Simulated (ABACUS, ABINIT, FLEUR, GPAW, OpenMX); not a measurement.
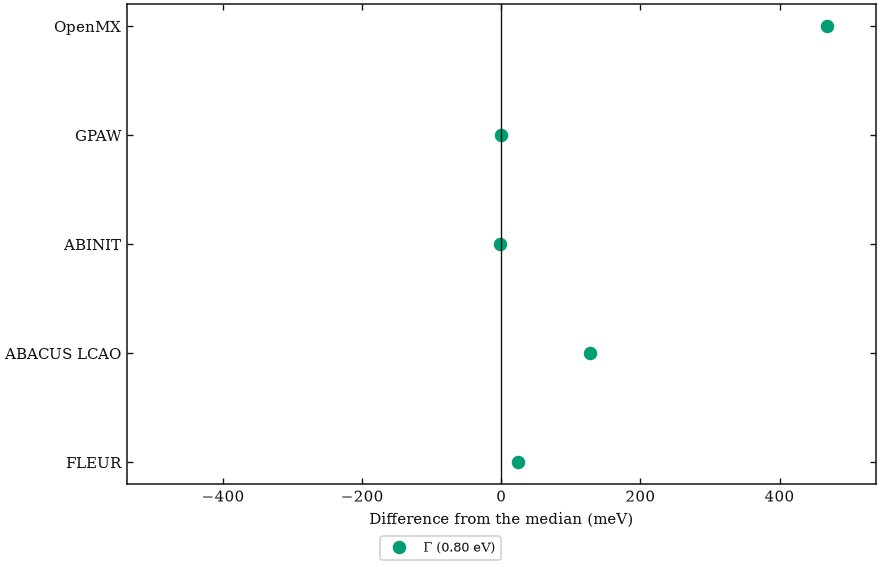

Lowest conduction level at Γ, counted from the valence-band top at Γ, for wurtzite ZnO, space group P6_3mc, 4 atoms in the cell; a = 3.249 Å, c = 5.206 Å (hexagonal axes). Five programs ran PBE (no spin polarisation, no spin-orbit coupling) on the same cell and 9×9×5 k mesh. The plot shows each result less the median of the plane-wave and all-electron runs, which the legend gives. The cell is at 4 GPa in ABINIT.

> What spread should one expect between these programs?

The plane-wave and all-electron programs (ABINIT, FLEUR and GPAW) agree within 26 meV at this point. ABACUS LCAO departs by +127 meV (at Γ) and OpenMX departs by +468 meV (at Γ).

| program | kind | valence electrons | Γ (eV) |
| --- | --- | --- | --- |
| FLEUR | all-electron | – | 0.820 |
| ABACUS LCAO | local basis | 52 | 0.923 |
| ABINIT | plane waves | 36 | 0.794 |
| GPAW | plane waves | 36 | 0.796 |
| OpenMX | local basis | 52 | 1.264 |

Settings. all-electron, Fermi-Dirac smearing of 0.05 eV (FLEUR MaX-R8.1 (later development tree)). PseudoDojo NC SR 0.4.1 PBE standard, DZP LCAO (the cutoffs set its grid) basis, Fermi-Dirac smearing of 0.05 eV (ABACUS 3.10.1). JTH PAW PBE v2.0, 626 eV cutoff, Fermi-Dirac smearing of 0.05 eV (ABINIT 10.8.3 (patched build)). GPAW PAW data sets (gpaw-data 1.2.1), 800 eV cutoff, Fermi-Dirac smearing of 0.05 eV (GPAW). OpenMX 2013 PBE set, Zn6.0H-s3p2d2, O6.0-s2p2d1, fixed grid of 36 × 36 × 70 points, Fermi-Dirac smearing of 0.05 eV (OpenMX 3.8.5).

LDA, GGA and most meta-GGA functionals understate gaps. ABACUS LCAO and OpenMX: the basis of atomic orbitals isn't converged, which shifts gaps and empty levels. ABACUS LCAO: the atomic orbitals were generated for these runs and aren't a published set.

Wall-clock times with 4 atoms in the input: PBE single point in GPAW, 98 s on one thread. The times give a sense of scale. The hosts were shared, so the times are rough.
